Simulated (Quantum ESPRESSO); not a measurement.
**A series of single points on TaN**

System: TaN (Fm-3m, 2 atoms in the cell).
Method: Kohn-Sham DFT of a periodic cell, PBE, SSSP 1.3 efficiency PBE, no spin polarisation (Quantum ESPRESSO 7.5).

The 7 runs differ only in the geometry, by an even scaling of the cell at fixed fractional positions. The structure derives from a Materials Project entry.

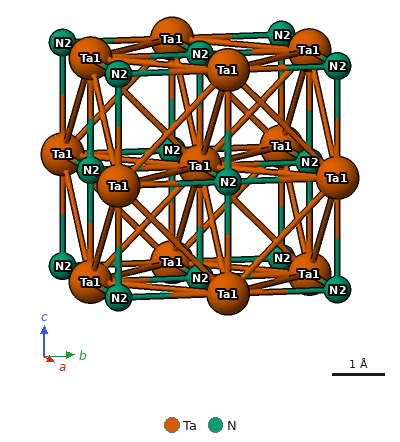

Figure 1. The structure of run 4 (ball-and-stick view of the cell 4 times as large as that of the calculation, set on its symmetry axes, seen slightly off an axis; atoms are numbered from 1 in the order of the input).

### Input file of run 4
```
&CONTROL
  calculation = 'scf'
  prefix = 'pwscf'
  outdir = './tmp'
  pseudo_dir = './pseudo'
  tprnfor = .true.
  tstress = .true.
  disk_io = 'low'
/
&SYSTEM
  ibrav = 0
  nat = 2
  ntyp = 2
  ecutwfc = 60
  ecutrho = 480
  nbnd = 15
  occupations = 'smearing'
  smearing = 'fd'
  degauss = 0.00367493
/
&ELECTRONS
  conv_thr = 4d-10
  electron_maxstep = 120
  mixing_beta = 0.5
/
ATOMIC_SPECIES
Ta   180.9479 Ta_pbe_v1.uspp.F.UPF
N     14.0070 N.pbe-n-radius_5.UPF
CELL_PARAMETERS angstrom
   0.0000000000    2.2113230000    2.2113230000
   2.2113230000    0.0000000000    2.2113230000
   2.2113230000    2.2113230000    0.0000000000
ATOMIC_POSITIONS crystal
Ta     0.5000000000    0.5000000000    0.5000000000
N      0.0000000000    0.0000000000    0.0000000000
K_POINTS automatic
10 10 10 0 0 0
```

### File pp_density.in of run 4
```
&INPUTPP
  prefix = 'pwscf'
  outdir = './tmp'
  filplot = 'density.dat'
  plot_num = 0
/
&PLOT
  nfile = 1
  filepp(1) = 'density.dat'
  iflag = 3
  output_format = 6
  fileout = 'density.cube'
/
```

### File pp_potential.in of run 4
```
&INPUTPP
  prefix = 'pwscf'
  outdir = './tmp'
  filplot = 'potential.dat'
  plot_num = 11
/
&PLOT
  nfile = 1
  filepp(1) = 'potential.dat'
  iflag = 3
  output_format = 6
  fileout = 'potential.cube'
/
```

Command:
```bash
OMP_NUM_THREADS=1 pw.x -in pw.in > pw.out
OMP_NUM_THREADS=1 pp.x -in pp_density.in > pp_density.out
OMP_NUM_THREADS=1 pp.x -in pp_potential.in > pp_potential.out
```

Run 5 has the same physical settings and fractional positions; its lattice vectors (Å) are:
```
   0.000000    2.225968    2.225968
   2.225968    0.000000    2.225968
   2.225968    2.225968    0.000000
```

### Results, with one run withheld

| run | volume per atom (Å³) | free energy per atom, from the lowest run given (meV) | pressure (GPa) |
| --- | --- | --- | --- |
| 1 | 10.164 | 37.65 | 21.18 |
| 2 | 10.381 | 14.58 | 12.66 |
| 3 | 10.597 | 2.40 | 5.01 |
| 4 | 10.813 | 0.00 | −1.84 |
| 5 | 11.030 | ? | ? |
| 6 | 11.246 | 20.57 | −13.47 |
| 7 | 11.462 | 41.79 | −18.39 |

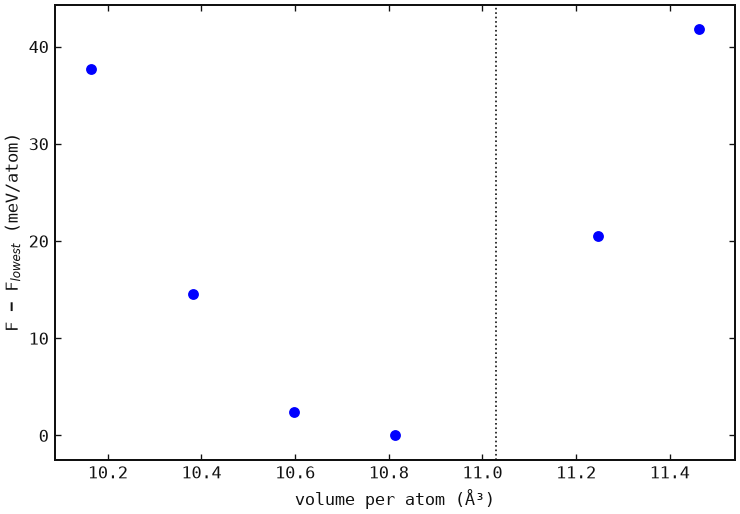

Figure 2. Free energy per atom of the runs given; the dotted line marks run 5.

Fit the runs given and predict run 5.

A cubic polynomial in V^(−2/3) (the Birch–Murnaghan form), fitted to the 6 runs given, misses them by at most 0.02 meV per atom. With x = V^(−2/3) − 0.20516 Å⁻², it reads F = −0.24909 + 4.7594 x + 5.9368e+05 x² + 5.0614e+05 x³ (meV per atom). At run 5 it gives 6.37 meV per atom, and the run itself gives 6.36. The slope of the fit gives a pressure −dF/dV of −7.72 GPa there, and the run prints −7.97 GPa. The two needn't agree exactly: the fit is approximate, and the printed stress carries an error of its own. The fit has its minimum at 10.762 Å³ per atom, where V d²F/dV² gives 331 GPa: the bulk modulus at this level, since symmetry fixes the shape and the positions.

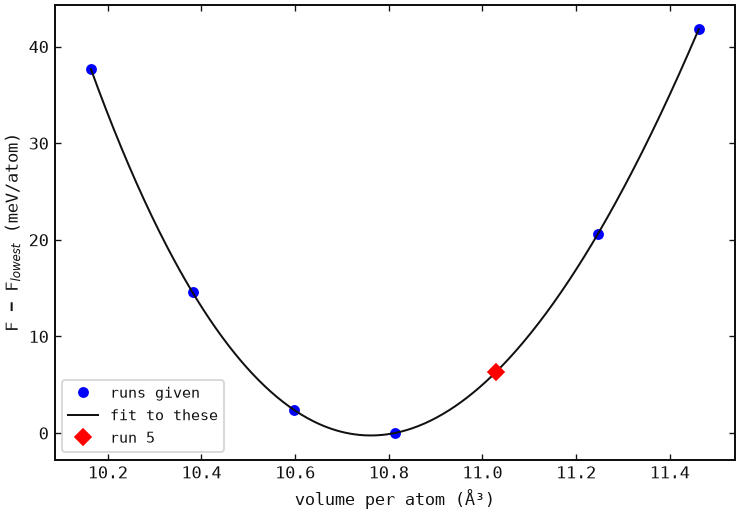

Figure 3. The fit and the withheld run.

### Some lines of the output (run 5)
```
[...]
     total energy              =    -162.00927797 Ry
     total energy              =    -162.15042123 Ry
     total energy              =    -162.19801390 Ry
     total energy              =    -162.19848087 Ry
     total energy              =    -162.19853406 Ry
     total energy              =    -162.19854827 Ry
     total energy              =    -162.19854703 Ry
     total energy              =    -162.19854728 Ry
     total energy              =    -162.19854731 Ry
     the Fermi energy is    20.8724 ev
!    total energy              =    -162.19854731 Ry
     The total energy is F=E-TS. E is the sum of the following terms:
     Computing stress (Cartesian axis) and pressure
          total   stress  (Ry/bohr**3)                   (kbar)     P=      -79.73
```

Notes on the run: negative rho. Spin–orbit coupling is left out, which matters for Ta.

Time and hardware: 7 timed runs behind this (PBE single point; inputs of 2 atoms) took 9.1 to 11 s of wall time each (median 9.8 s), on one thread of AMD EPYC 9R45 (Zen 5). The hosts were shared with other jobs.
